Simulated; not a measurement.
Consider CsSc₃F₁₀.

The calculation's input:

```
crystal:
  lattice:
    - [8.12680261, 0.0, 0.0]
    - [0.0, 7.59303647, 0.0]
    - [0.0, 0.0, 6.83059454]
  atoms:
    - { symbol: Cs, position: [0.75, 0.5, 0.5005765] }
    - { symbol: Cs, position: [0.25, 0.5, 0.4994235] }
    - { symbol: Sc, position: [0.5, 0.0, 0.5] }
    - { symbol: Sc, position: [0.0, 0.0, 0.5] }
    - { symbol: Sc, position: [0.5, 0.73007733, 0.0] }
    - { symbol: Sc, position: [0.0, 0.26992267, 0.0] }
    - { symbol: Sc, position: [0.5, 0.26992267, 0.0] }
    - { symbol: Sc, position: [0.0, 0.73007733, 0.0] }
    - { symbol: F, position: [0.49868008, 0.5, 0.82808601] }
    - { symbol: F, position: [0.99868008, 0.5, 0.17191399] }
    - { symbol: F, position: [0.50131992, 0.5, 0.17191399] }
    - { symbol: F, position: [0.00131992, 0.5, 0.82808601] }
    - { symbol: F, position: [0.5, 0.0, 0.0] }
    - { symbol: F, position: [0.0, 0.0, 0.0] }
    - { symbol: F, position: [0.0067546, 0.19581575, 0.70007988] }
    - { symbol: F, position: [0.5067546, 0.80418425, 0.29992012] }
    - { symbol: F, position: [0.9932454, 0.19581575, 0.29992012] }
    - { symbol: F, position: [0.4932454, 0.80418425, 0.70007988] }
    - { symbol: F, position: [0.75, 0.27648808, 0.99234593] }
    - { symbol: F, position: [0.25, 0.72351192, 0.00765407] }
    - { symbol: F, position: [0.25, 0.27648808, 0.00765407] }
    - { symbol: F, position: [0.75, 0.72351192, 0.99234593] }
    - { symbol: F, position: [0.75, 0.0, 0.511302] }
    - { symbol: F, position: [0.25, 0.0, 0.488698] }
    - { symbol: F, position: [0.4932454, 0.19581575, 0.70007988] }
    - { symbol: F, position: [0.9932454, 0.80418425, 0.29992012] }
    - { symbol: F, position: [0.5067546, 0.19581575, 0.29992012] }
    - { symbol: F, position: [0.0067546, 0.80418425, 0.70007988] }
kpoints:
  mp_grid: { grid: [3, 3, 4] }
scf:
  occupations: { method: fermi_dirac, width: 0.02 }
hamiltonian:
  xc: r2scan
  pseudopotentials: { kind: paw }
output:
  forces: true
  stress: true
  populations: true
  efg:
    quadrupole_moments_barn: { Cs: -0.00343, Sc: -0.22 }
    contact_densities: true
  write_density: true
  write_potential: true
  elf: true
  volumetric_format: npy
```

Launched as:

```sh
dft run input.yaml --threads 1 --pin off --max-ram 2560MiB --backend cpu --events-out ev --progress --plain --runs-dir out
```

Below, planes, directions and counts refer to the conventional cell (a = 8.13 Å, b = 7.59 Å, c = 6.83 Å, α = 90.00°, β = 90.00°, γ = 90.00°).

Space group Pmma; a structure from a database of computed crystals, not necessarily the ambient phase.

Level of theory: DFT, r2SCAN, plane-wave PAW, default files, scalar-relativistic.

Predict the valence pseudo-density and electron localisation function between the atoms.

Answer. Sc–F (2.03 Å): the density is about 0.5 e/Å³ at the midpoint; the ELF peaks at about 0.80 in the valence shell of F, 0.6 Å from its nucleus, and drops to about 0.10 between the two atoms: no localised pair shows between them.

Does the calculation make it a metal, or give it a gap?

Answer. It is gapped, with a Kohn–Sham gap of 6.2 eV on the k-point mesh, an upper bound to the gap of this method.

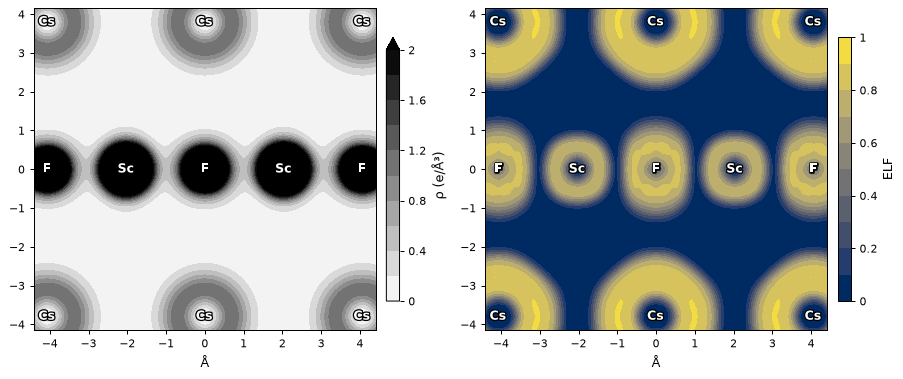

Computed valence pseudo-density and electron localisation function on the (001) plane of the conventional cell, in this order. 

The density is the valence pseudo-density of a PAW calculation; it isn't the true density close to the nuclei.

The run behind this (28 atoms in its input) took 1.7 min on one thread of Intel Xeon Platinum 8488C (Sapphire Rapids). The host was shared, and the program was a development build.
